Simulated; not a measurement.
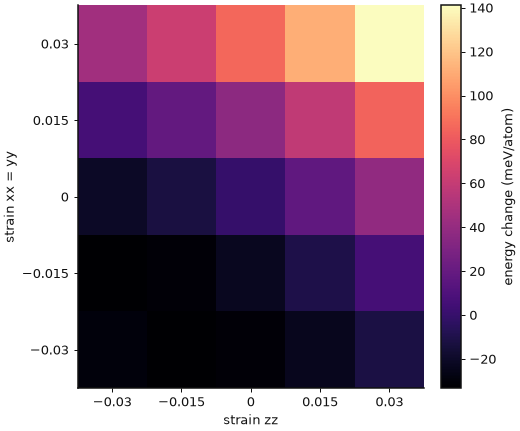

Plotted: map of the energy change over strain zz and strain xx = yy.

Computed with an electronic-structure code: biaxial strain in the xy plane and strain along z of a crystal, fractional coordinates fixed, by plane-wave density functional theory with PAW datasets, free energies less that of the undisturbed cell, pressure positive in compression. Level: PBEsol, no spin polarisation.

Q: For which of these solids was it computed?
A. V, Im-3m (No. 229), 13.9 Å³/atom
B. Re, Fm-3m (No. 225), 15.4 Å³/atom
C. Be, P6_3/mmc (No. 194), 8.2 Å³/atom

A: A, V: energy change from −33 meV/atom to 141 meV/atom. The others give: Be, energy change from −7.39 meV/atom to 47.61 meV/atom; Re, energy change from −48 meV/atom to 271 meV/atom.

For Be, limits of the calculation: reference crystal is not relaxed.

For Re, limits of the calculation: reference crystal is not relaxed.

For V, limits of the calculation: reference crystal is not relaxed.

Cost: 75 of the runs behind this (PBEsol single point) needed 2.5 to 9.4 s of wall time each (median 6.4 s), on one thread of Arm Neoverse V1. The hosts were shared, and the program was a development build.
